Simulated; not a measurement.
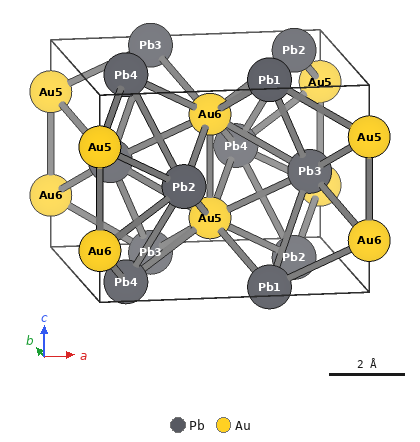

Figure 1. The input geometry (ball-and-stick view of the cell 2 times as large as that of the calculation, set on its symmetry axes, seen slightly off an axis; atoms are numbered from 1 in the order of the input). An atom can appear more than once, as a periodic image.

## Pb$_{2}$Au: band-structure calculation

Pb$_{2}$Au (I4/mcm, 6 atoms in the cell), computed with DFT PBEsol, scalar-relativistic, plane waves, PAW, no spin polarisation.

The structure derives from an entry of the Crystallography Open Database. Figures and captions count atoms from 1; the log counts them from 0 in places.

The input:
```yaml
crystal:
  lattice:
    - [-3.6632606107, 3.6632606107, 2.8331955948]
    - [3.6632606107, -3.6632606107, 2.8331955948]
    - [3.6632606107, 3.6632606107, -2.8331955948]
  atoms:
    - { symbol: Pb, position: [0.1587345083, 0.6587345083, 0.8174690166] }
    - { symbol: Pb, position: [0.6587345083, 0.8412654917, 0.5] }
    - { symbol: Pb, position: [0.8412654917, 0.3412654917, 0.1825309834] }
    - { symbol: Pb, position: [0.3412654917, 0.1587345083, 0.5] }
    - { symbol: Au, position: [0.75, 0.75, 0.0] }
    - { symbol: Au, position: [0.25, 0.25, 0.0] }
basis:
  ecutwfc: 420
kpoints:
  mp_grid: { grid: [8, 8, 8] }
  band_path:
    path:
      - [[0.0, 0.0, 0.0], [0.0, 0.0, 0.5], [-0.5, 0.5, 0.5], [0.0, 0.0, 0.0], [0.39954004, 0.39954004, -0.39954004]]
      - [[-0.39954004, 0.60045996, 0.39954004], [-0.5, 0.5, 0.5]]
      - [[0.0, 0.0, 0.5], [0.25, 0.25, 0.25], [0.0, 0.5, 0.0], [0.0, 0.0, 0.0]]
    npoints: 14
hamiltonian:
  xc: pbesol
scf:
  occupations: { method: gaussian, width: 0.1 }
  n_extra_bands: 15
output:
  forces: true
  stress: true
  eigenvalues: true
  populations: true
  dos: { projected: true, de: 0.02, nscf_kmesh: { grid: [12, 12, 12] } }
  bader: true
```

Hardware: 1 thread of Arm Neoverse V1, 24 GiB of memory available, shared host.

Run as:
```bash
dft run input.yaml --threads 1 --pin off --max-ram 2560MiB --backend cpu --events-out ev --progress --plain --runs-dir out
```

Output:
```
scf.n_extra_bands = 15 over 47 filled bands (N_el = 94.0): the run solves 62 bands
Engine: dft, aarch64-unknown-linux-gnu
Pseudopotentials: kind: paw
Pseudopotential: Pb, paw, valence charge 14, recommended cutoff 420 eV (normal), Pb.paw
Pseudopotential: Au, paw, valence charge 19, recommended cutoff 420 eV (normal), Au.paw
Functional definition: PBEsol
  exchange = pbesol_x
  correlation = pbesol_c
Crystal: 6 atoms, lattice volume = 152.080 Å³
Basis set: ecut = 420 eV, 2961 PW (Γ), exchange–correlation on 80×80×80 points (8 copies of the dense FFT grid, shifted against one another)
Bands: 62, of which v1, the nominal top of the filled ones, is band 47 counted from 1 (46 counted from 0)
Symmetry: 16 space group operations
Space group: I4/mcm (ITA 140), of the structure as read, at distance tolerance 5.3e-5 Å
k-points: 59 of 512
Non-local potential: Pb, projectors of the file, l = 0: 2, l = 1: 2, l = 2: 2, l = 3: 2
Non-local potential: Au, projectors of the file, l = 0: 3, l = 1: 2, l = 2: 2, l = 3: 1
PAW form: soft (Blöchl's): semilocal exchange-correlation on the pseudo side does not see the compensation charge
PAW frozen core: Pb, regenerated for the run's functional, and the local potential with it (the file was generated under x = pbe(κ = 0.804, μ = 0.2195149727645171), c = pbe(β = 0.06672455060314922))
PAW frozen core: Au, regenerated for the run's functional, and the local potential with it (the file was generated under x = pbe(κ = 0.804, μ = 0.2195149727645171), c = pbe(β = 0.06672455060314922))
PAW one-centre angular grid: Pb, 590 points (default); XC on 64 Gauss nodes
PAW one-centre angular grid: Au, 590 points (default); XC on 64 Gauss nodes
Initial density: superposition of atomic densities (neutral atoms: chi_scale 0, normalization atom), corrected by the library's trained network
Initial wavefunctions: pseudopotential atomic-orbital guess
Functional: x = pbesol(κ = 0.804, μ = 0.12345679012345678), c = pbesol(β = 0.046)
SCF iter   1: F=—  HF=-73034.439680 eV  |F-HF|=—  |Δ(HF+E_count)|=         —  Δρ=2.95e-3  dr2=1.18e-2  ethr=1.77e-3  ⟨swp⟩=8.5  Hψ=17240  notcnv=0  defer=194
preconditioner: auto → Kerker (q_TF=auto, 2.518 Å⁻¹)  [metal: Δε(μ)=0.050 eV  Ē_g=15.911 eV  σ=0.100 eV  W_gap=0.27  n_scr=38 (ndim 8)  ℏωp=26.6 eV  f_vac=0.000  D(μ)=2.15/eV (n_scr^D=12)]
SCF iter   2: F=—  HF=-73034.438844 eV  |F-HF|=—  |Δ(HF+E_count)|=   8.35e-4  Δρ=1.51e-3  dr2=4.35e-3  ethr=1.26e-5  ⟨swp⟩=2.4  Hψ=6478  notcnv=0  defer=209
SCF iter   3: F=—  HF=-73034.437605 eV  |F-HF|=—  |Δ(HF+E_count)|=   1.24e-3  Δρ=3.84e-4  dr2=6.36e-4  ethr=4.63e-6  ⟨swp⟩=2.0  Hψ=5330  notcnv=0  defer=209
SCF iter   4: F=—  HF=-73034.437472 eV  |F-HF|=—  |Δ(HF+E_count)|=   1.34e-4  Δρ=1.47e-4  dr2=1.09e-4  ethr=6.76e-7  ⟨swp⟩=2.3  Hψ=4168  notcnv=0  defer=209
SCF iter   5: F=—  HF=-73034.437441 eV  |F-HF|=—  |Δ(HF+E_count)|=   3.09e-5  Δρ=3.94e-5  dr2=4.95e-6  ethr=1.16e-7  ⟨swp⟩=2.0  Hψ=3823  notcnv=0  defer=209
SCF iter   6: F=—  HF=-73034.437453 eV  |F-HF|=—  |Δ(HF+E_count)|=   1.20e-5  Δρ=1.42e-5  dr2=3.03e-7  ethr=5.26e-9  ⟨swp⟩=2.0  Hψ=4442  notcnv=0  defer=209
SCF iter   7: F=-73034.437453 eV  HF=-73034.437453 eV  |F-HF|=1.19e-8  |Δ(HF+E_count)|=   7.40e-8  Δρ=2.74e-6  dr2=2.63e-8  ethr=1.06e-10  ⟨swp⟩=13.3  Hψ=19469  notcnv=0
SCF 1 converged in 7 iterations: F = -73034.437453 eV  dr2 = 2.63e-8
  greatest PAW one-centre occupation: 1.001 electrons in one spin orbital (limit 2), on the Au atom at site 5 (counted from 0), in its partial waves of l = 0
```

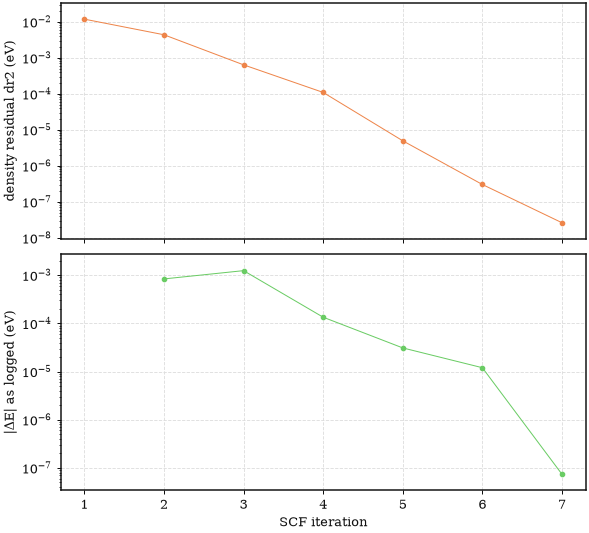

Figure 2. Convergence of the self-consistent field: density residual dr2 and size of the energy change against the SCF iteration. The residual falls at every step.

```
NSCF: frozen V_eff on 115 k-points
NSCF: frozen V_eff on 163 k-points
SCF converged after 7 iterations
Free energy (F): -73034.437453 eV
Harris-Foulkes:  -73034.437453 eV  (|F-HF|=1.19e-8)
Internal energy: -73034.426664 eV  (E = F + TS)
E sigma→0 (E₀):  -73034.432058 eV
Entropy (-TS):   -0.010788 eV (-1.798 meV/atom)
Fermi energy:    13.229995 eV
--- Per-component energies (eV) ---
  E_band       = -717.771560
  E_kinetic    = 2368.237435
  E_local      = -8981.569065  (includes V_loc(G=0)·N_el)
  E_nonlocal   = 1560.075833
  E_hartree    = 3743.685941
  E_xc         = -1330.946164
  E_vxc        = -1082.478187  (∫ρ·V_xc dr)
  E_paw        = -60153.973566  (= ΣΔE_a)
  E_vpaw       = -2069.405165  (= ΣTr[D̂ρ^β])
  E_aug_tail   = 0.002814  (compensation charges beyond the density's cutoff)
  E_ewald      = -10240.807317
  E_core_change = 0.867425  (= ΣΔE_core)
  E_smearing   = -0.010788  (= −TS)
  E_closure    = -0.000000  (closes the sum)
  Σ components = -73034.437453   (vs F -73034.437453, Δ=0.00e0)
--- Forces (eV/Å), atoms counted from 1 ---
  atom   1  Pb    -0.00053161    -0.00053161     0.00000000
  atom   2  Pb     0.00053161    -0.00053161    -0.00000000
  atom   3  Pb     0.00053161     0.00053161     0.00000000
  atom   4  Pb    -0.00053161     0.00053161    -0.00000000
  atom   5  Au     0.00000000     0.00000000     0.00000000
  atom   6  Au     0.00000000     0.00000000     0.00000000
  max |Σ_I F_I| component: 6.94e-18 eV/Å
--- Stress (GPa, compression-positive) ---
       -0.018577       0.000000       0.000000
        0.000000      -0.018577      -0.000000
       -0.000000      -0.000000       0.028540
  P = ⅓ Tr σ = -0.0029 GPa (-0.029 kbar)
--- Band table (eV; the first three rows and the last of 59) ---
  k-point 0: bands = ["-92.5396", "-92.5343", "-44.0082", "-43.9282", "-43.9282", "-43.9157", "-43.9157", "-43.8655", "-3.7293", "-3.6957", "-3.6761", "-3.6761", "-3.6606", "-3.6511", "-3.6511", "-3.6281", "-3.6263", "-3.6056", "-3.5565", "-3.5327", "-3.5327", "-3.5208", "-3.5062", "-3.5062", "-3.4831", "-3.4831", "-3.4738", "-3.4292", "1.6331", "4.9217", "5.8328", "5.8328", "7.0705", "8.4310", "8.5351", "8.5351", "8.7982", "9.1444", "9.2034", "9.6739", "9.9140", "9.9140", "10.2017", "11.6631", "11.6631", "11.7726", "11.7726", "11.8225", "12.2034", "13.3049", "14.6103", "15.1145", "16.7957", "16.9089", "16.9089", "20.2895", "21.8076", "21.8076", "22.3819", "23.6041", "23.7048", "23.7048"]
  k-point 1: bands = ["-92.5396", "-92.5343", "-44.0082", "-43.9282", "-43.9282", "-43.9157", "-43.9157", "-43.8655", "-3.7232", "-3.7210", "-3.6825", "-3.6712", "-3.6707", "-3.6524", "-3.6439", "-3.6247", "-3.6124", "-3.5990", "-3.5603", "-3.5504", "-3.5292", "-3.5076", "-3.5063", "-3.4949", "-3.4872", "-3.4866", "-3.4713", "-3.4277", "1.7261", "4.8346", "5.7070", "5.8719", "7.0450", "8.2050", "8.3656", "8.7588", "8.8254", "9.0859", "9.1963", "9.5339", "9.9091", "9.9203", "10.3818", "11.1357", "11.3785", "11.8204", "11.9127", "12.5806", "12.6582", "13.7349", "14.5860", "14.7552", "15.8524", "17.6755", "17.9014", "20.0273", "20.8071", "21.6380", "21.9150", "22.7370", "23.2032", "23.6291"]
  k-point 2: bands = ["-92.5396", "-92.5343", "-44.0082", "-43.9282", "-43.9282", "-43.9157", "-43.9157", "-43.8655", "-3.7454", "-3.7178", "-3.7064", "-3.6714", "-3.6588", "-3.6586", "-3.6556", "-3.6148", "-3.5944", "-3.5770", "-3.5752", "-3.5647", "-3.5182", "-3.5116", "-3.4989", "-3.4943", "-3.4912", "-3.4716", "-3.4693", "-3.4232", "2.0022", "4.4643", "5.4952", "5.9750", "7.0170", "7.9790", "8.2221", "8.8765", "8.8989", "8.8992", "9.1284", "9.3907", "9.8961", "9.9250", "10.6411", "10.8468", "10.9129", "11.7878", "12.3612", "13.0316", "13.6702", "14.3852", "14.6388", "15.2526", "15.4116", "18.1511", "18.5265", "19.2630", "20.1348", "20.8737", "21.0299", "21.7938", "22.3264", "23.0570"]
  k-point 58: bands = ["-92.5396", "-92.5343", "-44.0082", "-43.9283", "-43.9283", "-43.9157", "-43.9157", "-43.8655", "-3.7874", "-3.7489", "-3.7394", "-3.6663", "-3.6399", "-3.6399", "-3.6259", "-3.6259", "-3.6018", "-3.5987", "-3.5987", "-3.5740", "-3.5421", "-3.5366", "-3.4993", "-3.4559", "-3.4383", "-3.4383", "-3.4220", "-3.4220", "4.1236", "4.1241", "4.1241", "5.5447", "6.1070", "7.7486", "7.7486", "7.8170", "8.0018", "8.6459", "8.7888", "9.1783", "9.3610", "9.8795", "9.8795", "11.7287", "12.3878", "14.3057", "14.6982", "14.6982", "15.2773", "15.5465", "15.5465", "16.4960", "16.8748", "16.8748", "18.0030", "18.6730", "19.8320", "19.9116", "19.9116", "20.4955", "20.5225", "20.5225"]
--- Löwdin populations: 6 sites ---
  site symbol       q [e]
     0     Pb     14.1150
     1     Pb     14.1150
     2     Pb     14.1150
     3     Pb     14.1150
     4     Au     18.5882
     5     Au     18.5882
  spilling = 0.003868 (of n_electrons = 94.000000)
--- Bader charges: 6 sites ---
  site symbol  charge [e]  shift [e]
     0     Pb      0.2914     0.0000
     1     Pb      0.2914     0.0000
     2     Pb      0.2914     0.0000
     3     Pb      0.2914     0.0000
     4     Au     -0.5830     0.0000
     5     Au     -0.5828     0.0000
  estimated error of the sums over rays = 3.7e-4 e
```

File bader_charges.tsv:
```
# site	symbol	x_ang	y_ang	z_ang	partial_charge_e	electrons	volume_ang3	relative_density_drop	shared_charge_e	partial_wave_shift_e
# quadrature_error_electrons = 3.7e-4
0	Pb	4.8262	1.1630	0.0000	0.29144	81.70856	26.59	-	0.29144	0.00000
1	Pb	2.5003	1.1630	2.8332	0.29144	81.70856	26.59	-	0.29144	0.00000
2	Pb	-1.1630	2.5003	2.8332	0.29145	81.70855	26.59	-	0.29145	0.00000
3	Pb	1.1630	2.5003	0.0000	0.29144	81.70856	26.59	-	0.29144	0.00000
4	Au	0.0000	0.0000	4.2498	-0.58298	79.58298	22.86	-	-0.58298	0.00000
5	Au	0.0000	0.0000	1.4166	-0.58278	79.58278	22.86	-	-0.58278	0.00000
```

File populations.tsv:
```
# site	symbol	l	j	q
# orbitals = lowdin
# n_electrons = 94.000000
# spilling = 0.003868
0	Pb	0_6S	-	1.844127
0	Pb	1_6P	-	2.279364
0	Pb	2_5D	-	9.991508
1	Pb	0_6S	-	1.844127
1	Pb	1_6P	-	2.279364
1	Pb	2_5D	-	9.991508
2	Pb	0_6S	-	1.844127
2	Pb	1_6P	-	2.279364
2	Pb	2_5D	-	9.991508
3	Pb	0_6S	-	1.844127
3	Pb	1_6P	-	2.279364
3	Pb	2_5D	-	9.991508
4	Au	0_5S	-	1.985606
4	Au	0_6S	-	0.946851
4	Au	1_5P	-	5.994681
4	Au	2_5D	-	9.661088
5	Au	0_5S	-	1.985606
5	Au	0_6S	-	0.946851
5	Au	1_5P	-	5.994681
5	Au	2_5D	-	9.661088
```

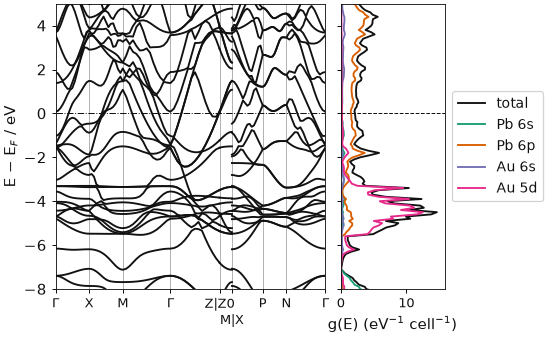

Figure 3. Band structure along Γ–X–M–Γ–Z|Z0–M|X–P–N–Γ and density of states (projected on Löwdin-orthogonalised atomic shells), with energies from the Fermi level. Bands cross the Fermi level: a metal at this level of theory.

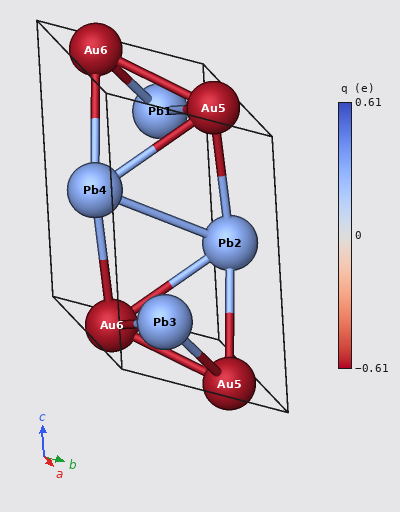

Figure 4. Bader charges, as the colour of each atom (ball-and-stick view of the cell of the calculation, seen slightly off an axis; atoms are numbered from 1 in the order of the input). By element: Pb +0.29 and Au −0.58 e.

Key numbers:

| quantity | value |
| --- | --- |
| outcome | converged |
| space group (tolerance 0.01 Å) | I4/mcm (140) |
| electrons treated | 94 |
| free energy | −73034.4375 eV |
| Fermi energy | 13.230 eV |
| gap on the k-point mesh | none (metallic) |
| pressure | 0.00 GPa |
| largest force (length of the vector) | 0.001 eV/Å |
| wall time | 3.4 min |
| peak memory | 1 GiB |

Spin–orbit coupling is left out, which matters for Au and Pb.
